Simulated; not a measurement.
## Geometry relaxation, with input and output: CdTe (part 2 of 3)

The same run, continued: CdTe (slab, 12 atoms in the cell); DFT PBE, scalar-relativistic, plane waves, PAW, no spin polarisation; cutoff 420 eV, 2×3×1 k-mesh, Gaussian smearing of 0.05 eV. The structure derives from an entry of the Crystallography Open Database. The input holds or restrains some coordinates. It belongs to a series of runs on one base structure; here: clean slab, lower planes held.

Geometry of the input (Å; fractional positions):
```
9.3584  0.0000  0.0000
0.0000  6.6174  0.0000
0.0000  0.0000  20.6792
Cd 0.2500  0.5000  0.3869
Cd 0.7500  0.5000  0.3869
Te 0.5000  0.2500  0.3869
Te 0.0000  0.2500  0.3869
Cd 0.5000  0.0000  0.5000
Cd 0.0000  0.0000  0.5000
Te 0.7500  0.7500  0.5000
Te 0.2500  0.7500  0.5000
Cd 0.7500  0.5000  0.6131
Cd 0.2500  0.5000  0.6131
Te 0.0000  0.2500  0.6131
Te 0.5000  0.2500  0.6131
```

The program's output, continued:
```
SCF iter   1: F=—  HF=-91409.751994 eV  |F-HF|=—  |Δ(HF+E_count)|=         —  Δρ=2.58e-3  dr2=8.41e-2  ethr=3.88e-4  p=-0.116 e·Å  D=-1.64e-2 V/Å  ΔV_dip=0.34 eV  dr2_dipole=1.22e-4  V_vac-E_F(+/−)=4.70/4.37 eV  ⟨swp⟩=6.8  Hψ=1480  notcnv=0  defer=56
efield: sawtooth ramp at fractional position 0.9800 (handed on by an earlier solve), width 0.0400; the density the first Hamiltonian is built on has a dipole p = -0.116 e·Å; the dipole correction subtracts the counter field D = -1.64e-2 V/Å, which shifts the + side's vacuum level by +0.34 eV against the − side's; the planar-averaged density in the ramp window peaks in size at 1.1e-6 e/Å³
preconditioner: auto → Resta (q_TF=auto, 2.028 Å⁻¹)  ε∞=2.1  [insulator: Δε(μ)=1.127 eV  Ē_g=10.366 eV  σ=0.050 eV  W_gap=1.00  n_scr=170 (ndim 8)  ℏωp=10.8 eV  f_vac=0.649  D(μ)=0.00/eV (n_scr^D=0)  ε∞_Penn≈2.1  vacuum switching on, ρ_ref=7.8e-3 e/Å³]
SCF iter   2: F=—  HF=-91409.745356 eV  |F-HF|=—  |Δ(HF+E_count)|=   6.64e-3  Δρ=1.36e-3  dr2=1.61e-2  ethr=3.89e-5  p=-0.109 e·Å  D=-1.54e-2 V/Å  ΔV_dip=0.32 eV  dr2_dipole=3.07e-4  V_vac-E_F(+/−)=4.72/4.40 eV  ⟨swp⟩=2.0  Hψ=793  notcnv=0  defer=56
SCF iter   3: F=—  HF=-91409.748107 eV  |F-HF|=—  |Δ(HF+E_count)|=   2.75e-3  Δρ=4.67e-4  dr2=6.56e-3  ethr=7.45e-6  p=-0.139 e·Å  D=-1.96e-2 V/Å  ΔV_dip=0.41 eV  dr2_dipole=1.20e-3  V_vac-E_F(+/−)=4.74/4.34 eV  ⟨swp⟩=2.0  Hψ=672  notcnv=0  defer=56
SCF iter   4: F=—  HF=-91409.747718 eV  |F-HF|=—  |Δ(HF+E_count)|=   3.89e-4  Δρ=1.50e-4  dr2=1.26e-3  ethr=3.04e-6  p=-0.110 e·Å  D=-1.55e-2 V/Å  ΔV_dip=0.32 eV  dr2_dipole=4.94e-4  V_vac-E_F(+/−)=4.70/4.38 eV  ⟨swp⟩=2.0  Hψ=533  notcnv=0  defer=56
SCF iter   5: F=—  HF=-91409.747773 eV  |F-HF|=—  |Δ(HF+E_count)|=   5.44e-5  Δρ=6.67e-5  dr2=7.21e-5  ethr=5.85e-7  p=-0.123 e·Å  D=-1.74e-2 V/Å  ΔV_dip=0.36 eV  dr2_dipole=6.77e-6  V_vac-E_F(+/−)=4.73/4.37 eV  ⟨swp⟩=2.0  Hψ=542  notcnv=0  defer=56
SCF iter   6: F=—  HF=-91409.747798 eV  |F-HF|=—  |Δ(HF+E_count)|=   2.53e-5  Δρ=2.56e-5  dr2=6.77e-6  ethr=3.34e-8  p=-0.122 e·Å  D=-1.73e-2 V/Å  ΔV_dip=0.36 eV  dr2_dipole=6.55e-9  V_vac-E_F(+/−)=4.73/4.37 eV  ⟨swp⟩=2.0  Hψ=586  notcnv=0  defer=56
iter 7 did not close the SCF: its close was put off until two iterations running show no level that it waits for move by more than its bar (scf_convergence_deferred on its scf_iter line)
SCF iter   7: F=-91409.747807 eV  HF=-91409.747806 eV  |F-HF|=6.64e-7  |Δ(HF+E_count)|=   7.73e-6  Δρ=7.86e-6  dr2=6.76e-7  ethr=1.10e-9  p=-0.122 e·Å  D=-1.73e-2 V/Å  ΔV_dip=0.36 eV  dr2_dipole=3.57e-9  V_vac-E_F(+/−)=4.73/4.37 eV  ⟨swp⟩=18.8  Hψ=4249  notcnv=0
iter 8 did not close the SCF: its close was put off until two iterations running show no level that it waits for move by more than its bar (scf_convergence_deferred on its scf_iter line)
SCF iter   8: F=-91409.747807 eV  HF=-91409.747807 eV  |F-HF|=5.06e-8  |Δ(HF+E_count)|=   8.22e-7  Δρ=2.42e-6  dr2=6.85e-8  ethr=3.13e-10  p=-0.122 e·Å  D=-1.73e-2 V/Å  ΔV_dip=0.36 eV  dr2_dipole=7.72e-11  V_vac-E_F(+/−)=4.73/4.37 eV  ⟨swp⟩=9.0  Hψ=3485  notcnv=0
SCF iter   9: F=-91409.747807 eV  HF=-91409.747807 eV  |F-HF|=4.66e-9  |Δ(HF+E_count)|=   7.27e-8  Δρ=7.20e-7  dr2=6.86e-9  ethr=3.17e-11  p=-0.122 e·Å  D=-1.73e-2 V/Å  ΔV_dip=0.36 eV  dr2_dipole=7.38e-13  V_vac-E_F(+/−)=4.73/4.37 eV  ⟨swp⟩=8.0  Hψ=3286  notcnv=0
SCF 5 converged in 9 iterations: F = -91409.747807 eV  dr2 = 6.86e-9
relax step   5: F+E_penalty+E_count = -91409.74780679 eV  Δ(F+E_penalty+E_count) = -4.343e-2 eV  max|allowed force component| = 3.588e-2 eV/Å  Δτ_max = 0.1899 Å  (9 SCF iters, dr2 threshold 2.37e-6 eV, accepted)
SCF iter   1: F=—  HF=-91409.748844 eV  |F-HF|=—  |Δ(HF+E_count)|=         —  Δρ=2.05e-4  dr2=7.72e-4  ethr=2.87e-6  p=-0.122 e·Å  D=-1.73e-2 V/Å  ΔV_dip=0.36 eV  dr2_dipole=9.21e-5  V_vac-E_F(+/−)=4.73/4.37 eV  ⟨swp⟩=3.0  Hψ=1022  notcnv=0  defer=56
efield: sawtooth ramp at fractional position 0.9800 (handed on by an earlier solve), width 0.0400; the density the first Hamiltonian is built on has a dipole p = -0.122 e·Å; the dipole correction subtracts the counter field D = -1.73e-2 V/Å, which shifts the + side's vacuum level by +0.36 eV against the − side's; the planar-averaged density in the ramp window peaks in size at 1.1e-6 e/Å³
preconditioner: auto → Resta (q_TF=auto, 2.028 Å⁻¹)  ε∞=2.1  [insulator: Δε(μ)=1.134 eV  Ē_g=10.373 eV  σ=0.050 eV  W_gap=1.00  n_scr=170 (ndim 8)  ℏωp=10.8 eV  f_vac=0.648  D(μ)=0.00/eV (n_scr^D=0)  ε∞_Penn≈2.1  vacuum switching on, ρ_ref=7.8e-3 e/Å³]
SCF iter   2: F=—  HF=-91409.748819 eV  |F-HF|=—  |Δ(HF+E_count)|=   2.44e-5  Δρ=1.14e-4  dr2=2.61e-4  ethr=3.58e-7  p=-0.113 e·Å  D=-1.60e-2 V/Å  ΔV_dip=0.33 eV  dr2_dipole=5.57e-5  V_vac-E_F(+/−)=4.71/4.38 eV  ⟨swp⟩=2.0  Hψ=710  notcnv=0  defer=56
SCF iter   3: F=—  HF=-91409.748826 eV  |F-HF|=—  |Δ(HF+E_count)|=   6.66e-6  Δρ=6.61e-5  dr2=1.22e-4  ethr=1.21e-7  p=-0.120 e·Å  D=-1.70e-2 V/Å  ΔV_dip=0.35 eV  dr2_dipole=3.99e-5  V_vac-E_F(+/−)=4.73/4.37 eV  ⟨swp⟩=2.0  Hψ=534  notcnv=0  defer=56
SCF iter   4: F=—  HF=-91409.748799 eV  |F-HF|=—  |Δ(HF+E_count)|=   2.68e-5  Δρ=1.67e-5  dr2=4.06e-6  ethr=5.66e-8  p=-0.116 e·Å  D=-1.65e-2 V/Å  ΔV_dip=0.34 eV  dr2_dipole=2.68e-7  V_vac-E_F(+/−)=4.72/4.38 eV  ⟨swp⟩=2.0  Hψ=531  notcnv=0  defer=56
SCF iter   5: F=—  HF=-91409.748882 eV  |F-HF|=—  |Δ(HF+E_count)|=   8.32e-5  Δρ=5.57e-6  dr2=4.66e-7  ethr=1.88e-9  p=-0.117 e·Å  D=-1.65e-2 V/Å  ΔV_dip=0.34 eV  dr2_dipole=1.16e-9  V_vac-E_F(+/−)=4.72/4.38 eV  ⟨swp⟩=2.0  Hψ=680  notcnv=0  defer=56
SCF iter   6: F=-91409.748883 eV  HF=-91409.748883 eV  |F-HF|=3.42e-8  |Δ(HF+E_count)|=   2.67e-7  Δρ=1.98e-6  dr2=5.10e-8  ethr=4.63e-11  p=-0.117 e·Å  D=-1.65e-2 V/Å  ΔV_dip=0.34 eV  dr2_dipole=6.37e-12  V_vac-E_F(+/−)=4.72/4.38 eV  ⟨swp⟩=17.0  Hψ=3711  notcnv=0
SCF 6 converged in 6 iterations: F = -91409.748883 eV  dr2 = 5.10e-8
relax step   6: F+E_penalty+E_count = -91409.74888255 eV  Δ(F+E_penalty+E_count) = -1.076e-3 eV  max|allowed force component| = 9.384e-3 eV/Å  Δτ_max = 0.0184 Å  (6 SCF iters, accepted)
```

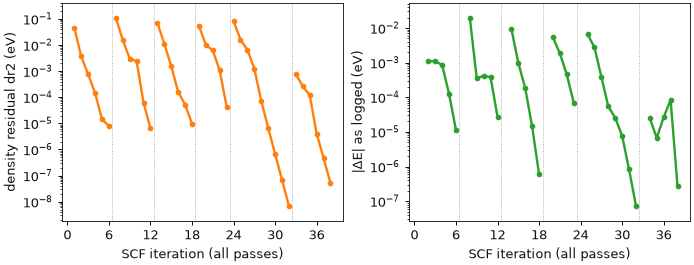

Figure 1. Convergence of the self-consistent field: density residual dr2 and size of the energy change against the SCF iteration. The dotted lines part the SCF passes of the relaxation: geometry steps, rejected trials and re-solves on a re-selected basis. The 6 passes take 5 to 9 iterations each, 38 in all.

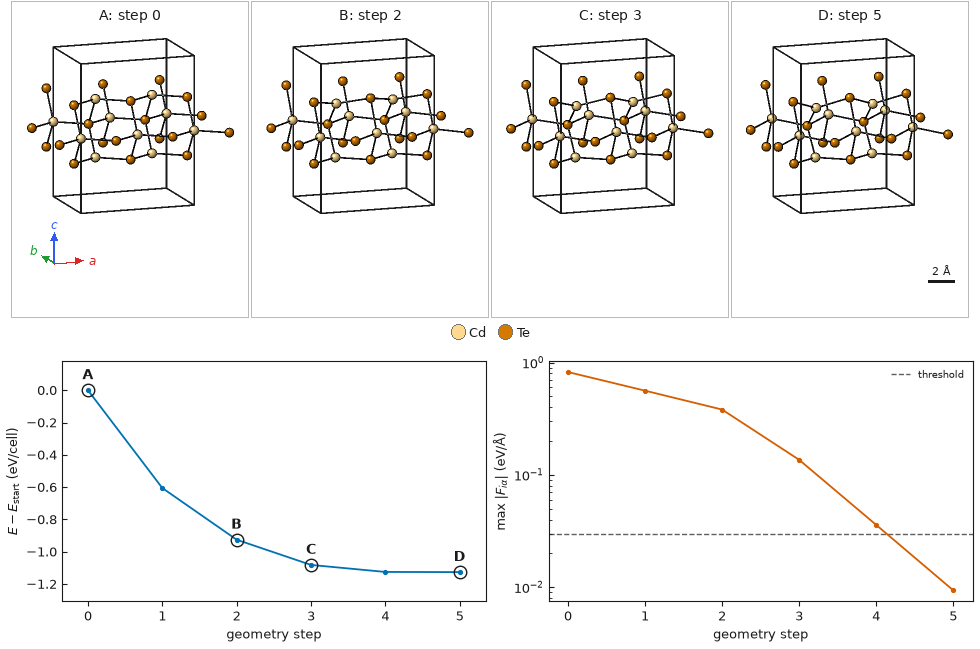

Figure 2. Frames of the restrained relaxation (ball-and-stick view of the cell of the calculation, with the vacuum cut short, with bonded neighbours outside it, seen slightly off an axis) above the curves, on which the letters mark them (the first geometry is step 0 here and step 1 in the log).

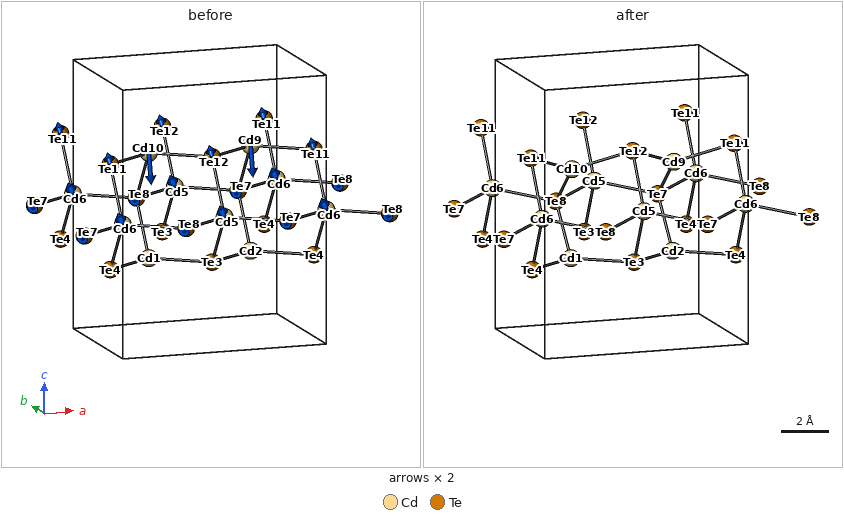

Figure 3. Before (left) and after (right) the restrained relaxation, at one scale (ball-and-stick view of the cell of the calculation, with the vacuum cut short, with bonded neighbours outside it, seen slightly off an axis). The blue arrows give the displacements, magnified 2 times. The largest moves, 0.71 Å, are those of Cd9 and Cd10. By element the largest moves are Cd 0.71 Å, Te 0.37 Å. The cell doesn't change. Among the contacts that change: Cd10–Te11 2.865 → 2.818 Å, Cd5–Te7 2.865 → 2.910 Å, Te7–Cd9 2.865 → 2.830 Å, Cd1–Te8 2.865 → 2.895 Å. Among the angles that change: Cd1–Te8–Cd10 109.5° → 88.5°, Te8–Cd10–Te11 109.5° → 123.7°, Te3–Cd5–Te7 109.5° → 98.3°. After 5 geometry steps the energy has fallen by 1.126 eV per cell of the calculation. Largest force component left free by the constraints: 0.82 eV/Å at the start, 0.0094 eV/Å at the end. (Atoms are counted from 1 in the order of the input.)

```
WARN: The output density's exchange-correlation potential varies sharply where the density is thin. Do not read a vacuum level from v_tot or v_xc, or from such a field of the output density. On a cell that repeats whose density bears no net charge and no dipole along the vacuum's axis use v_es (v_loc + v_h of the components); under efield.dipole_correction with no amplitude use v_es + v_field, which holds any external_charges[].barrier, or the levels of the report's work_function block, which leave it out; under a non-zero efield.amplitude the vacuum is tilted and has no level; on a cell that repeats and bears such a dipole with no correction it is tilted too, and efield.dipole_correction with no amplitude gives each side of its ramp a level where efield: is served; in a cell that repeats whose density bears a net charge (total_charge, or a fill off its count) it is curved and has none; of a slab under crystal.periodic whose density bears no net charge use v_es, which has a level on each side, short of where the two are joined; of another it falls or rises all the way out and has none; of a slab beside external_charges read slab_vacuum_level instead, which it has where they leave it neutral. The grid or the basis barely resolves most such structure, and the values can differ between equally converged runs; as a rule a tighter scf.convergence.dr2_threshold does not remove it. Where the density itself ripples (under the LDA too) a higher basis.ecutwfc lessens it. The files hold the spikes' plane waves up to the density's cutoff. Files: v_tot_of_output_density and the like, and their columns of v_z.tsv (output.write_potential); v_xc_of_output_density and the like, and their columns of v_comp_z.tsv (output.write_potential_components). Measured: with its Gaussian average of σ = 0.25 Å subtracted twice, the exchange-correlation potential is over 0.1 eV at 1526 of the grid points where the equally averaged density (valence and model cores) is under 1e-3 e/Å³, and 0.533 eV at the most among them, at an averaged density of 1.0e-3 e/Å³. The input density's (outcome.potential() and, of a run that writes arrays, v_tot and v_xc) is over 0.1 eV, so measured, at 1518 points of its own thin density, 0.532 eV at the most. See output.write_potential in the manual, Limitations
SCF converged after 6 iterations
Free energy (F): -91409.748883 eV
Harris-Foulkes:  -91409.748883 eV  (|F-HF|=3.42e-8)
Internal energy: -91409.748883 eV  (E = F + TS)
E sigma→0 (E₀):  -91409.748883 eV
Fermi energy:    -0.572664 eV
Dipole field:    D = -0.016488 V/Å  (p = -0.116690 e·Å, saw-weighted, corrected)
Work function:   Φ+ = 4.7189 eV   Φ− = 4.3780 eV
Levels:          The Fermi level and band energies are counted from a zero that moves with the ramp; work functions are not
--- Per-component energies (eV) ---
  E_band       = -6543.784963
  E_kinetic    = 4103.814357
  E_local      = -145685.796046  (includes V_loc(G=0)·N_el)
  E_nonlocal   = -1661.523367
  E_hartree    = 72084.926292
  E_xc         = -1799.186334
  E_vxc        = -1944.642617  (∫ρ·V_xc dr)
  E_paw        = -52475.740761  (= ΣΔE_a)
  E_vpaw       = -5525.197311  (= ΣTr[D̂ρ^β])
  E_aug_tail   = -0.000989  (compensation charges beyond the density's cutoff)
  E_efield     = 0.000962  (sawtooth field / dipole correction)
  E_vefield    = -0.320406  (∫n·V_field dr)
  E_ewald      = 34023.757003
  E_smearing   = -0.000000  (= −TS)
  E_closure    = 0.000000  (closes the sum)
  Σ components = -91409.748883   (vs F -91409.748883, Δ=0.00e0)
--- Forces (eV/Å), atoms counted from 1 ---
  atom   1  Cd     0.00000000    -0.50324334     0.60281945
  atom   2  Cd     0.00000000    -0.50324334     0.60281945
  atom   3  Te     0.00000000     0.50291936    -0.60629110
  atom   4  Te     0.00000000     0.50291936    -0.60629110
  atom   5  Cd    -0.00000000    -0.00396549     0.00754681
  atom   6  Cd    -0.00000000    -0.00396549     0.00754681
  atom   7  Te     0.00000000    -0.00212966     0.00465831
  atom   8  Te     0.00000000    -0.00212966     0.00465831
  atom   9  Cd    -0.00000000     0.00938363    -0.00246266
  atom  10  Cd    -0.00000000     0.00938363    -0.00246266
  atom  11  Te     0.00000000    -0.00300883    -0.00629784
  atom  12  Te     0.00000000    -0.00300883    -0.00629784
  max |Σ_I F_I| component: 8.87e-5 eV/Å
--- Band table (eV) ---
  k-point 0: bands = ["-103.2462", "-103.2462", "-103.1992", "-103.1992", "-103.0403", "-103.0403", "-64.3775", "-64.3775", "-64.3324", "-64.3324", "-64.2841", "-64.2841", "-64.2626", "-64.2626", "-64.2354", "-64.2354", "-64.2132", "-64.2132", "-64.1181", "-64.1181", "-64.0985", "-64.0985", "-64.0891", "-64.0891", "-37.1081", "-37.1081", "-37.1039", "-37.1038", "-37.0819", "-37.0818", "-37.0630", "-37.0630", "-37.0622", "-37.0618", "-36.8331", "-36.8328", "-36.8236", "-36.8235", "-36.7971", "-36.7968", "-36.7707", "-36.7707", "-36.7659", "-36.7658", "-36.7302", "-36.7299", "-36.7292", "-36.7290", "-36.6396", "-36.6395", "-36.6359", "-36.6358", "-36.6070", "-36.6069", "-11.7819", "-11.5917", "-11.3757", "-11.3143", "-11.1977", "-11.1220", "-9.2487", "-9.2292", "-9.2225", "-9.2219", "-9.2055", "-9.2035", "-9.1767", "-9.1502", "-9.1467", "-9.1260", "-9.1193", "-9.1104", "-9.1063", "-9.1050", "-9.0917", "-9.0913", "-9.0912", "-9.0767", "-9.0579", "-9.0096", "-8.9987", "-8.9495", "-8.9416", "-8.9292", "-8.9114", "-8.7838", "-8.7209", "-8.6810", "-8.6274", "-8.6220", "-4.8095", "-4.6861", "-4.6746", "-4.5755", "-3.8465", "-3.3106", "-3.2108", "-2.7507", "-2.4575", "-2.4490", "-2.4403", "-2.3252", "-2.1986", "-1.7440", "-1.6719", "-1.6020", "-1.5418", "-1.1403", "-0.0050", "0.6954", "1.1366", "1.2885", "1.7115", "1.7680", "1.9899", "2.1098", "2.7337", "2.8070", "3.2460", "3.4188", "3.5587", "3.7613", "3.9403", "3.9575", "4.1007", "4.2025", "4.3595", "4.3929", "4.8348", "5.1145"]
```

Time and hardware: a run of the PBE relaxation behind this (12 atoms in its input) took 81 s on 4 threads of Intel Xeon Platinum 8488C (Sapphire Rapids), with a peak memory of 2.6 GiB. Command: `dft run input.yaml --threads 4 --pin off --max-ram 12288MiB --backend cpu --events-out ev --progress --plain --runs-dir out`. The host was shared, and the program was a development build.
